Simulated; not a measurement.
Here is a crystal structure:

```yaml
crystal:
  lattice:
    - [4.46881, 0.00000, 0.00000]
    - [0.00000, 10.18875, 0.00000]
    - [0.00000, 0.00000, 25.43758]
  atoms:
    - { symbol: Bi, position: [0.50000, 0.39481, 0.29739] }
    - { symbol: Bi, position: [0.00000, 0.19205, 0.31138] }
    - { symbol: Te, position: [0.50000, 0.91824, 0.36236] }
    - { symbol: Te, position: [0.00000, 0.71735, 0.38077] }
    - { symbol: Te, position: [0.50000, 0.51591, 0.40405] }
    - { symbol: Bi, position: [0.00000, 0.25719, 0.43158] }
    - { symbol: Bi, position: [0.50000, 0.05769, 0.46310] }
    - { symbol: Te, position: [0.00000, 0.81434, 0.52479] }
    - { symbol: Te, position: [0.50000, 0.59114, 0.54047] }
    - { symbol: Te, position: [0.00000, 0.38990, 0.54984] }
    - { symbol: Bi, position: [0.50000, 0.14007, 0.59840] }
    - { symbol: Bi, position: [0.00000, 0.93819, 0.62844] }
    - { symbol: Te, position: [0.50000, 0.66102, 0.65926] }
    - { symbol: Te, position: [0.00000, 0.47018, 0.68332] }
    - { symbol: Te, position: [0.50000, 0.26693, 0.70261] }
```

> Characterise the structure given above.

Its composition is Bi$_{2}$Te$_{3}$. In the cell are 6 Bi, 9 Te, which makes 3 formula units.

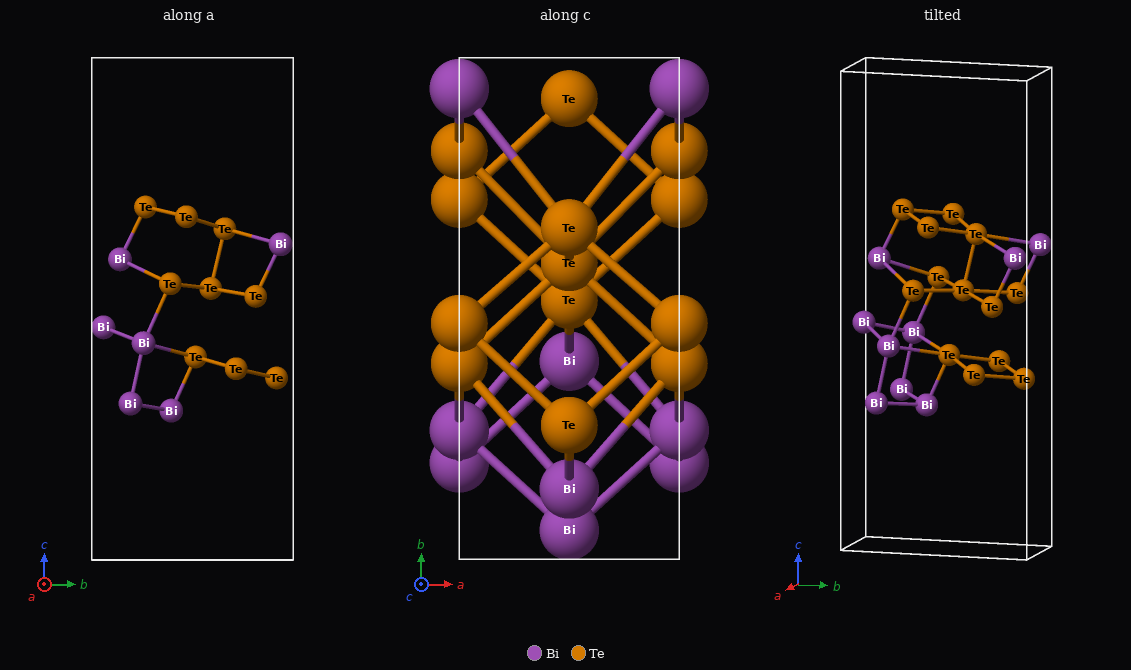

This ball-and-stick model is shown along the a axis, along the c axis and slightly off an axis. The simulation cell is drawn as a box. Colours: bismuth purple, tellurium orange.

The model was built from a structure based on an entry of the Crystallography Open Database, from which, or from its relaxed cell, a slab was cut. Earlier steps of the study, as a rule a relaxation of our own, may have changed the cell and positions, so they can lie some per cent off the listed ones. It was run through an electronic-structure code as a DFT input.

Time and hardware: a run of the PBE single point behind this (15 atoms in its input) took 4.6 min (wall time) on 8 threads of Arm Neoverse V2, with a peak memory of 10 GiB. Command: `dft run input.yaml --threads 8 --pin off --max-ram 15360MiB --backend cpu --events-out ev --progress --plain --runs-dir out`. The host was shared, and the program was a development build.
